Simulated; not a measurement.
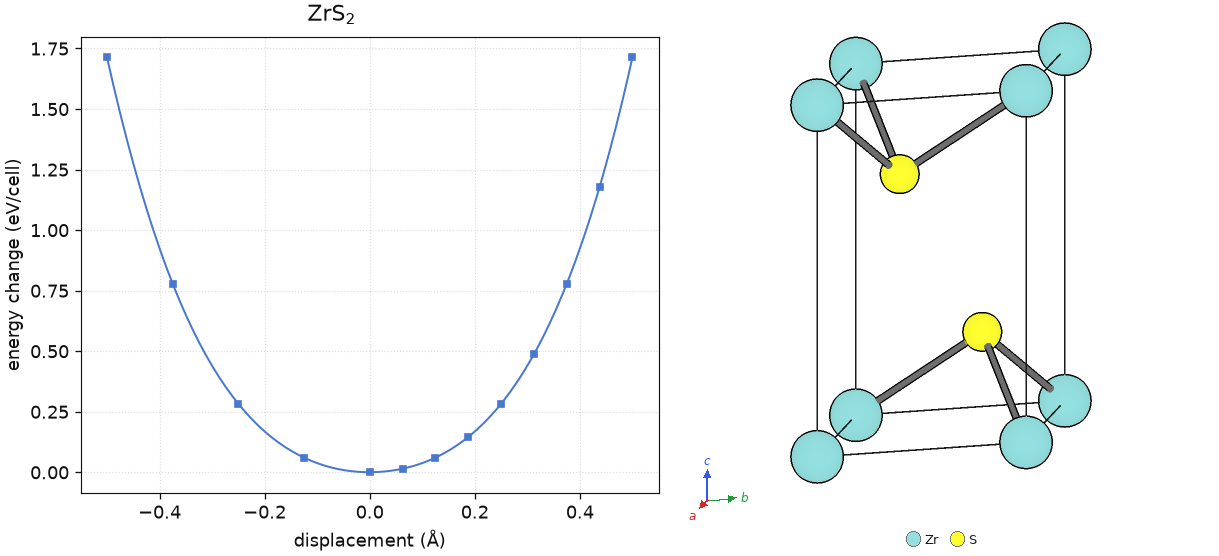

The figure shows the energy change against displacement for ZrS₂, space group P-3m1 (No. 164). The cell is drawn beside the plot.

The given structure:
```xyz
3
Lattice="3.6300 0.0000 0.0000 -1.8150 3.1437 0.0000 0.0000 0.0000 5.8500" Properties=species:S:1:pos:R:3 pbc="T T T"
Zr    0.0000    0.0000    0.0000
S     0.0000    2.0958    1.4578
S     1.8150    1.0479    4.3922
```

Method: all atoms of one element of a crystal moved along a line, all else fixed, by plane-wave density functional theory with PAW datasets, free energies less that of the undisturbed cell; scalar-relativistic. Level: PBE, no spin polarisation.

| setting | value |
| --- | --- |
| wave cutoff | 420 eV |
| k mesh | 12×12×6 |
| occupations | Gaussian |
| smearing width | 0.05 eV |
| k shift | (0, 0, 0) (mesh steps) |
| start | as given |
| moved element | S |
| direction | (0, −0.8209, −0.571) (Cartesian unit vector) |

The points at displacement −0.375, −0.125, 0.25 and 0.5 follow from computed ones by symmetry.

> Is the given structure stable along this path?

Yes: the energy rises on both sides of the starting structure, which is therefore a minimum along this path.

> What does the calculation give for the harmonic force constant k (E = k x²/2 near the start)?

7.26 eV/Å².

Note: reference crystal is not relaxed.

Time and hardware: 9 of the runs behind this (PBE single point; inputs of 3 atoms) took 5.5 to 36 s of wall time each (median 31 s), on one thread of Arm Neoverse V1. Launch command: `dft run input.yaml --threads 1 --pin off --max-ram 2560MiB --backend cpu --events-out ev --progress --plain --runs-dir out`. The hosts were shared with other jobs. The program was a development build.
